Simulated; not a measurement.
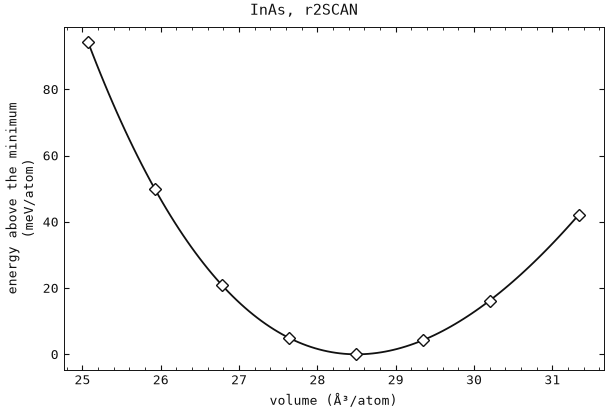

Plotted: energy above the minimum against volume for InAs, space group F-43m (No. 216).

Cell as given: a = 4.319 Å, b = 4.319 Å, c = 4.319 Å, α = 60.00°, β = 60.00°, γ = 60.00°; 2 atoms.

Calculation: third-order Birch-Murnaghan fit to density functional energies at scaled volumes of the given relaxed cell, shape and atoms relaxed at each volume (as far as symmetry leaves them free); energies count from the fitted minimum; plane waves with PAW datasets, Γ-centred k mesh. Level: r2SCAN, no spin polarisation.

wave cutoff 500 eV; k mesh 10×10×10; occupations Gaussian; smearing width 0.01 eV.

The numbers behind the figure:

| volume (Å³/atom) | energy above the minimum (meV/atom) |
| --- | --- |
| 25.072 | 94.2 |
| 25.927 | 49.8 |
| 26.781 | 20.9 |
| 27.636 | 4.9 |
| 28.491 | 0.0 |
| 29.346 | 4.3 |
| 30.200 | 16.2 |
| 31.340 | 42.2 |

Caveats: a crossing between the sampled k points may be missed; the gap is small or closes, and spin-orbit coupling could change it; narrow smearing for a metal.

Wall times with 2 atoms in the input, where recorded: r2SCAN single point (7 runs), 6.9 to 17 s each; r2SCAN cell relaxation, 96 s. They ran on one thread of Intel Xeon Platinum 8488C (Sapphire Rapids) or Intel Xeon at 2.7 GHz. Each time covers all that its run computed. The hosts were shared with other jobs. The program was a development build.
